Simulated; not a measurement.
# Si (P-1): convergence with xc grid

Aim: find how far xc grid must go before the results for Si settle, at LDA. This setting moves, with any that are tied to it; all else stays.

Program: an electronic-structure code. These are calculated values, not measurements. Logs are shortened: lines on timing, memory, paths and dates and some standing lists are left out, and cuts for length are marked.

## 1. The cell of the first run

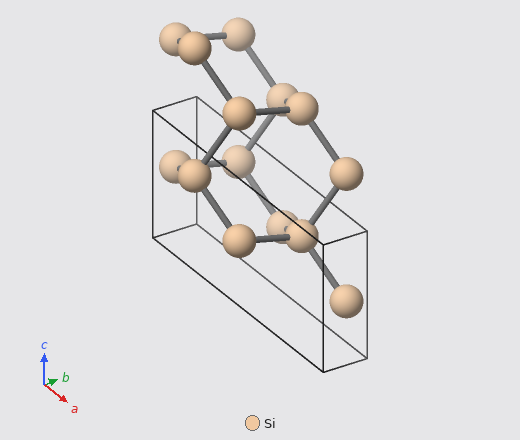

The structure, seen slightly off an axis (silicon light orange).

The cell isn't the ideal one: atoms moved at random, drawn with an rms of 0.05 Å.

## 2. With xc grid 1

File input.yaml:

```yaml
crystal:
  lattice:
    - [0.0, 2.7218511865, 2.7218511865]
    - [2.7218511865, 0.0, 2.7218511865]
    - [2.7218511865, 2.7218511865, 0.0]
  atoms:
    - { symbol: Si, position: [0.509307, 0.489359, 0.503172] }
    - { symbol: Si, position: [0.743873, 0.75191, 0.743863] }
kpoints:
  mp_grid: { grid: [5, 5, 5] }
scf:
  occupations: { method: fermi_dirac, width: 0.05 }
hamiltonian:
  xc: lda
  pseudopotentials: { kind: all_electron, lapw: { basis_error: 0.001 } }
output:
  forces: true
  stress: true
  eigenvalues: true
basis:
  xc_grid: 1
```

Potentials or basis: all-electron LAPW, scalar-relativistic.

On the command line:

```bash
$ dft run input.yaml --threads 1 --pin off --max-ram 3072MiB --backend cpu --events-out ev --progress --plain --runs-dir out
```

Output:

```text
Warning: RAYON_NUM_THREADS=1 ignored (pool sized by the plan → 1); use --threads N
LAPW: plane waves up to 7.771 Å⁻¹, error target 1.0e-3 eV per atom; small_component_spin mean_spin; Si in spheres of 1.159 Å, 12 of its electrons in bands, Dirac shells [] (how accurate: hamiltonian.pseudopotentials.lapw.basis_error, Limitations)
Engine: dft, x86_64-unknown-linux-gnu
Pseudopotentials: kind: all_electron
Pseudopotential: Si, LAPW, valence charge 12, lapw/all_electron/scalar/gaussian/Si, Koelling and Harmon's equation, gaussian nucleus
Functional definition: SPW92
  exchange = slater_x
  correlation = pw_c
Crystal: 2 atoms, lattice volume = 40.330 Å³
Basis set: ecut = 230.08110684361282 eV, 331 PW (Γ), exchange–correlation at level 1
Bands: 16, of which v1, the nominal top of the filled ones, is band 12 counted from 1 (11 counted from 0)
Symmetry: 2 space group operations
Space group: P-1 (ITA 2), of the structure as read, at distance tolerance 3.4e-5 Å
k-points: 63 of 125
Non-local potential: Si, projectors of the file, none
Initial density: superposition of atomic densities (chi_scale 0.1, normalization cell)
Initial wavefunctions: plane waves of lowest kinetic energy (no species holds an atomic orbital)
Functional: x = slater, c = lda
iter 1 solved again at ethr=3.33e-3 eV; its pass at ethr=1.00e-1 eV (dr2=8.00e-1 eV) is discarded
SCF iter   1: F=—  HF=-15730.508723 eV  |F-HF|=—  |Δ(HF+E_count)|=         —  Δρ=4.33e-2  dr2=8.03e-1  ethr=3.33e-3  ⟨swp⟩=2.1  Hψ=7152  notcnv=0
preconditioner: auto → none  [insulator: Δε(μ)=0.484 eV  Ē_g=9.550 eV  σ=0.050 eV  W_gap=0.98  n_scr=14 (ndim 8)  ℏωp=16.5 eV  f_vac=0.000  D(μ)=0.01/eV (n_scr^D=0)  ε∞_Penn≈4.0]
SCF iter   2: F=—  HF=-15730.294705 eV  |F-HF|=—  |Δ(HF+E_count)|=   2.14e-1  Δρ=1.76e-2  dr2=1.12e-1  ethr=3.33e-3  ⟨swp⟩=2.0  Hψ=2846  notcnv=0
iter 3 solved again at ethr=1.56e-6 eV; its pass at ethr=4.67e-4 eV (dr2=3.75e-4 eV) is discarded
SCF iter   3: F=—  HF=-15730.263151 eV  |F-HF|=—  |Δ(HF+E_count)|=   3.16e-2  Δρ=1.35e-3  dr2=3.75e-4  ethr=1.56e-6  ⟨swp⟩=3.0  Hψ=5123  notcnv=0
SCF iter   4: F=—  HF=-15730.263011 eV  |F-HF|=—  |Δ(HF+E_count)|=         —  Δρ=1.40e-4  dr2=6.33e-6  ethr=1.56e-6  ⟨swp⟩=2.0  Hψ=2601  notcnv=0
the basis was enlarged: its passes take 95.0 KiB over the memory plan, 1 of 1 planned eigensolver slots
SCF iter   5: F=—  HF=-15730.263008 eV  |F-HF|=—  |Δ(HF+E_count)|=   3.23e-6  Δρ=1.70e-5  dr2=1.39e-7  ethr=2.64e-8  ⟨swp⟩=2.3  Hψ=2618  notcnv=0
SCF iter   6: F=-15730.263008 eV  HF=-15730.263008 eV  |F-HF|=1.74e-9  |Δ(HF+E_count)|=   6.41e-9  Δρ=4.19e-6  dr2=5.53e-9  ethr=5.81e-10  ⟨swp⟩=3.0  Hψ=2733  notcnv=0
SCF 1 converged in 6 iterations: F = -15730.263008 eV  dr2 = 5.53e-9
SCF converged after 6 iterations
Free energy (F): -15730.263008 eV
Harris-Foulkes:  -15730.263008 eV  (|F-HF|=1.74e-9)
Internal energy: -15730.261181 eV  (E = F + TS)
E sigma→0 (E₀):  -15730.262095 eV
Entropy (-TS):   -0.001826 eV (-0.913 meV/atom)
Fermi energy:    7.558419 eV
--- Per-component energies (eV) ---
  E_band       = -1475.233802
  E_kinetic    = 15757.893290
  E_xc         = -1079.891510
  E_electrostatic = -30408.262961  (all electrons and nuclei)
  E_smearing   = -0.001826  (= −TS)
  E_closure    = 0.000000  (closes the sum)
  E_atoms      = -15718.460798  (free atoms, spherical and without spin; not in F)
  Σ components = -15730.263008   (vs F -15730.263008, Δ=0.00e0)
  Basis errors (estimates in eV, not in F): energy 4.5e-4 per atom: plane waves 4.2e-4 (2.5e-4 summed), levels above the bands 6.1e-51, relativity 2.7e-9, radial functions 3.5e-5, core shells 5.5e-13; eigenvalues (radial functions only) 6.2e-7; not estimated: angular momenta, meshes, grids; target (lapw.basis_error) 1.0e-3; muffin-tin radii Si 1.159 Å
--- Forces (eV/Å), atoms counted from 1 ---
  atom   1  Si     0.08995215    -0.84403967    -0.07483890
  atom   2  Si    -0.08995215     0.84403967     0.07483890
  max |Σ_I F_I| component: 0.00e0 eV/Å
--- Stress (GPa, compression-positive) ---
       -1.797731       0.230706       2.399183
        0.230706      -2.007216      -0.270819
        2.399183      -0.270819      -1.796983
  P = ⅓ Tr σ = -1.8673 GPa (-18.673 kbar)
--- Band table (eV; the first three rows and the last of 63) ---
  k-point 0: bands = ["-125.6611", "-125.6531", "-82.5062", "-82.5047", "-82.5043", "-82.4943", "-82.4879", "-82.4820", "-4.7055", "6.9006", "7.2205", "7.5482", "9.5401", "9.7243", "9.9239", "10.3116"]
  k-point 1: bands = ["-125.6607", "-125.6536", "-82.5062", "-82.5047", "-82.5046", "-82.4937", "-82.4884", "-82.4817", "-4.1961", "4.2756", "6.3912", "6.8067", "9.2502", "10.3406", "10.6889", "13.0841"]
  k-point 2: bands = ["-125.6597", "-125.6545", "-82.5066", "-82.5052", "-82.5045", "-82.4927", "-82.4894", "-82.4811", "-2.8706", "1.0455", "5.8758", "6.2687", "8.6492", "10.3176", "10.7608", "14.7754"]
  k-point 62: bands = ["-125.6591", "-125.6551", "-82.5076", "-82.5061", "-82.5017", "-82.4952", "-82.4872", "-82.4816", "-2.0770", "0.7041", "3.6694", "5.5222", "9.1539", "11.5981", "11.8680", "14.7123"]
```

Run time: 10 s. Hardware: 1 thread of Intel Xeon at 2.50GHz (Skylake/Cascade Lake), shared host; peak memory 0.28 GiB.

What came out:

* Free energy: -15730.2630 eV
* Pressure: -1.9 GPa
* Largest force: 0.852 eV/Å
* Band gap on the k mesh: 0.12 eV, indirect (least direct gap 1.99 eV)

## 3. With xc grid 2

input.yaml, as its differences from that of step 2:

```diff
@@ -20,2 +20,2 @@
 basis:
-  xc_grid: 1
+  xc_grid: 2
```

Potentials or basis: all-electron LAPW, scalar-relativistic.

On the command line:

```bash
$ dft run input.yaml --threads 1 --pin off --max-ram 3072MiB --backend cpu --events-out ev --progress --plain --runs-dir out
```

Run time: 12 s. Hardware: 1 thread of Intel Xeon at 2.50GHz (Skylake/Cascade Lake), shared host; peak memory 0.28 GiB.

What came out:

* Free energy: -15730.2630 eV
* Pressure: -1.9 GPa
* Largest force: 0.852 eV/Å
* Band gap on the k mesh: 0.12 eV, indirect (least direct gap 1.99 eV)

## 4. With xc grid 3

input.yaml, as its differences from that of step 3:

```diff
@@ -20,2 +20,2 @@
 basis:
-  xc_grid: 2
+  xc_grid: 3
```

On the command line:

```bash
$ dft run input.yaml --threads 1 --pin off --max-ram 3072MiB --backend cpu --events-out ev --progress --plain --runs-dir out
```

It took 12 s on 1 thread of Intel Xeon at 2.50GHz (Skylake/Cascade Lake), shared host; peak memory 0.28 GiB.

Results (log left out):

- Free energy: -15730.2630 eV
- Pressure: -1.9 GPa
- Largest force: 0.852 eV/Å
- Band gap on the k mesh: 0.12 eV, indirect (least direct gap 1.99 eV)

## 5. With xc grid 4

input.yaml, as its differences from that of step 4:

```diff
@@ -20,2 +20,2 @@
 basis:
-  xc_grid: 3
+  xc_grid: 4
```

On the command line:

```bash
$ dft run input.yaml --threads 1 --pin off --max-ram 3072MiB --backend cpu --events-out ev --progress --plain --runs-dir out
```

Wall time 13 s (1 thread of Intel Xeon at 2.50GHz (Skylake/Cascade Lake), shared host); peak memory 0.28 GiB.

The run converged. Its results:

```
Free energy            : -15730.2630 eV
Pressure               : -1.9 GPa
Largest force          : 0.852 eV/Å
Band gap on the k mesh : 0.12 eV, indirect (least direct gap 1.99 eV)
```

## 6. Result

| xc grid | energy less the tightest run, at zero smearing (meV/atom) | SCF cycles | CPU time (s) | peak memory (GiB) |
| --- | --- | --- | --- | --- |
| 1 | 0.00 | 6 | 10 | 0.28 |
| 2 | 0.00 | 6 | 12 | 0.28 |
| 3 | 0.00 | 6 | 12 | 0.28 |
| 4 | 0.00 | 6 | 12 | 0.28 |

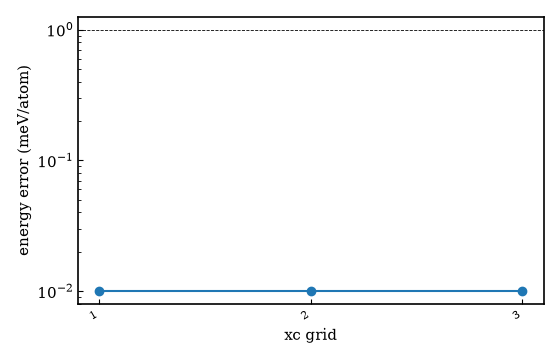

Size of the energy error against the tightest run, which is left out; errors under 0.01 meV/atom are drawn at 0.01, and the dashed line marks 1 meV/atom.

Against the tightest run, the energy stays within 1 meV/atom from 1 on. The tightest run that finished is the yardstick and may itself not be fully converged.

Caveats: an odd mesh through Γ misses points on the zone boundary, where band edges often lie.
